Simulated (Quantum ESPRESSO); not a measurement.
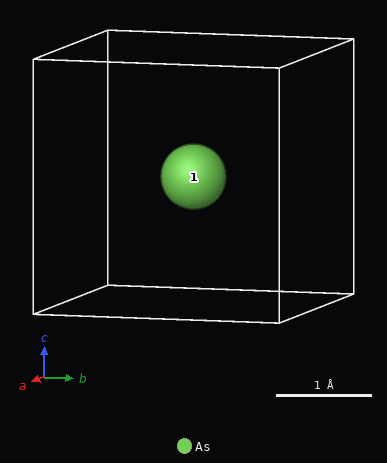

Fig. 1: The structure as given in the input (ball-and-stick view of the cell of the calculation, seen slightly off an axis; atoms are numbered from 1 in the order of the input). An atom can appear more than once, as a periodic image. Near neighbours in the periodic cell (some may lie outside the picture): As has 6 As at 2.70 Å.

Relaxation of cell and atoms of As

System: As (Pm-3m, 1 atom in the cell).
Method: Kohn-Sham DFT of a periodic cell, PBEsol with D4, GBRV 1.5 PBEsol, no spin polarisation (Quantum ESPRESSO 7.5).

The structure derives from a Materials Project entry.

**Input**
```python
import numpy as np
from ase.calculators.espresso import Espresso, EspressoProfile
from ase.io import read

atoms = read('As.cif')

input_data = {
    'control': {'calculation': 'scf', 'prefix': 'pwscf', 'outdir': './tmp', 'tprnfor': True, 'tstress': True, 'disk_io': 'low'},
    'system': {'ecutwfc': 45.0, 'ecutrho': 360.0, 'nbnd': 7, 'occupations': 'smearing', 'smearing': 'fd', 'degauss': 0.00367493},
    'electrons': {'conv_thr': 2e-10, 'electron_maxstep': 120, 'mixing_beta': 0.5},
}
pseudopotentials = {'As': 'as_pbesol_v1.uspp.F.UPF'}
profile = EspressoProfile(command='mpirun -n 2 pw.x -nk 2', pseudo_dir='pseudo')
dft = Espresso(profile=profile, input_data=input_data, pseudopotentials=pseudopotentials, kpts=(10, 10, 10), koffset=(0, 0, 0))
from ase.calculators.mixing import SumCalculator
from dftd4.ase import DFTD4
d4 = DFTD4(method='pbesol')
atoms.calc = SumCalculator([dft, d4])

from ase.optimize import BFGS
from ase.filters import FrechetCellFilter
done = BFGS(FrechetCellFilter(atoms), trajectory='opt.traj').run(fmax=0.02, steps=30)
print('converged', done)
print('cell (A)', np.round(atoms.cell.cellpar(), 5))
print(f'energy {atoms.get_potential_energy():.8f} eV')
print('forces (eV/A)')
print(np.round(atoms.get_forces(), 6))
print('stress (eV/A^3, Voigt)')
print(np.round(atoms.get_stress(), 8))
print(f'Fermi level {dft.get_fermi_level():.4f} eV')
print(f'D4 part {d4.get_potential_energy(atoms):.8f} eV')
atoms.write('final.traj')
```

**File As.cif**
```
data_As
_cell_length_a 2.70368174
_cell_length_b 2.70368174
_cell_length_c 2.70368174
_cell_angle_alpha 90.00000000
_cell_angle_beta 90.00000000
_cell_angle_gamma 90.00000000
_space_group_name_H-M_alt 'P1'
_space_group_name_Hall 'P 1'
_space_group_IT_number 1
loop_
_space_group_symop_operation_xyz
'x,y,z'
loop_
_atom_site_label
_atom_site_type_symbol
_atom_site_symmetry_multiplicity
_atom_site_Wyckoff_symbol
_atom_site_fract_x
_atom_site_fract_y
_atom_site_fract_z
_atom_site_occupancy
As1 As 1 a 0.5000000000 0.5000000000 0.5000000000 1
```

Run on 2 threads of Arm Neoverse V2, 24 GiB of memory available, shared host.

Launched with:
```bash
OMP_NUM_THREADS=1 python run.py
```

**Output**
```
Step          Energy          fmax
BFGS:    0     -544.202589        0.403996
BFGS:    1     -544.207923        0.217250
BFGS:    2     -544.209973        0.010046
converged True
cell (A) [ 2.67013  2.67013  2.67013 90.      90.      90.     ]
energy -544.20997307 eV
forces (eV/A)
[[ 0. -0. -0.]]
stress (eV/A^3, Voigt)
[-0.00052773 -0.00052773 -0.00052773  0.          0.          0.        ]
Fermi level 8.6346 eV
D4 part -0.28788790 eV
```

**Results in brief**

| quantity | value |
| --- | --- |
| outcome | converged |
| space group (tolerance 0.01 Å) | Pm-3m (221) |
| electrons treated | 5 |
| free energy | −544.2100 eV |
| dispersion energy | −0.2879 eV |
| Fermi energy | 8.635 eV |
| gap on the k-point mesh | none (metallic) |
| pressure | 0.08 GPa |
| final volume | 19.04 Å³ |
| largest force (length of the vector) at the end | under 0.001 eV/Å |
| final cell | a = 2.670 Å, b = 2.670 Å, c = 2.670 Å, α = 90.00°, β = 90.00°, γ = 90.00° |
| wall time | 10 s (CPU time 18 s) |
| peak memory | 0.18 GiB |
